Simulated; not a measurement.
System: Te₂Pd.

Input file:

```
crystal:
  lattice:
    - [4.0700878408, 0.0, 0.0]
    - [-2.0350439204, 3.5247994658, 0.0]
    - [0.0, 0.0, 5.23308461]
  atoms:
    - { symbol: Te, position: [0.3333333333, 0.6666666667, 0.26109091] }
    - { symbol: Te, position: [0.6666666667, 0.3333333333, 0.73890909] }
    - { symbol: Pd, position: [0.0, 0.0, 0.0] }
kpoints:
  mp_grid: { grid: [12, 12, 8] }
  band_path:
    path:
      - [0.0, 0.0, 0.0]
      - [0.5, 0.0, 0.0]
      - [0.3333333333, 0.3333333333, 0.0]
      - [0.0, 0.0, 0.0]
      - [0.0, 0.0, 0.5]
      - [0.5, 0.0, 0.5]
      - [0.3333333333, 0.3333333333, 0.5]
      - [0.0, 0.0, 0.5]
      - [0.5, 0.0, 0.5]
    npoints: 8
scf:
  occupations: { method: fermi_dirac, width: 0.05 }
hamiltonian:
  xc: pbe
  pseudopotentials: { kind: paw }
output:
  forces: true
  stress: true
  eigenvalues: true
  efg: { contact_densities: true }
  populations: true
  bader: true
  dos: { projected: true, de: 0.2, e_range: [-14, 8] }
  write_density: true
  write_potential: true
  elf: true
  volumetric_format: npy
```

Run with:

```sh
dft run input.yaml --threads 1 --pin off --max-ram 3072MiB --backend cpu --events-out ev --progress --plain --runs-dir out
```

Below, planes, directions and counts refer to the conventional cell (a = 4.07 Å, b = 4.07 Å, c = 5.23 Å, α = 90.00°, β = 90.00°, γ = 120.00°).

Space group P-3m1; a structure from a database of computed crystals, not necessarily the ambient phase.

Level of theory: DFT, PBE, PAW with the program's default frozen-core files, scalar-relativistic.

Predict the valence pseudo-density and electron localisation function between the atoms.

Te–Pd (2.72 Å): ρ is about 0.41 e/Å³ halfway; the ELF is about 0.45 at the midpoint.

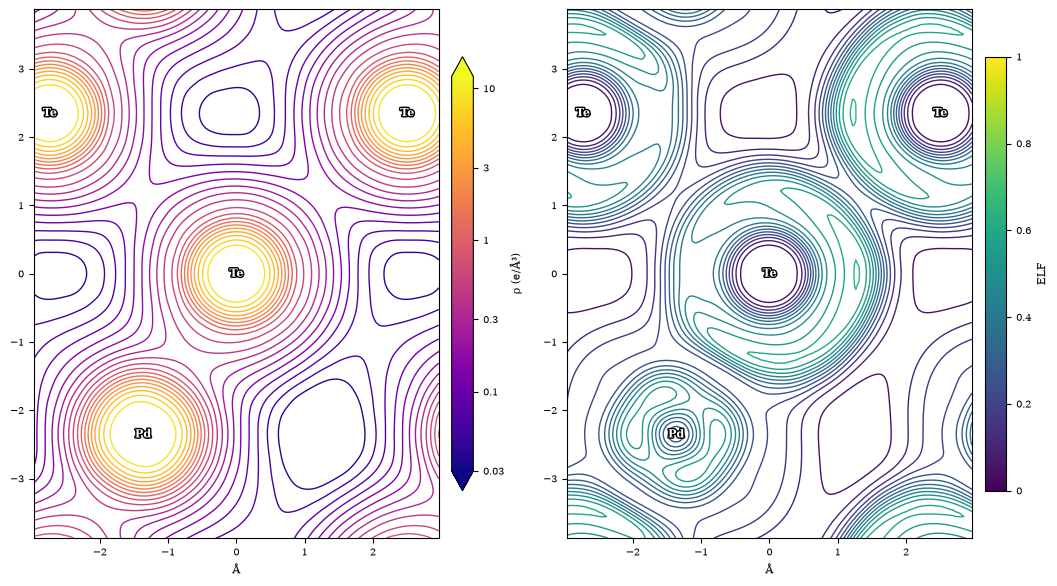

Computed valence pseudo-density and electron localisation function on the (110) plane of the conventional cell, in this order. 

The density is the valence pseudo-density of a PAW calculation; it isn't the true density close to the nuclei.

Timing: the run behind this (3 atoms in its input) needed 38 s on one thread (processor not recorded). The program was a development build.
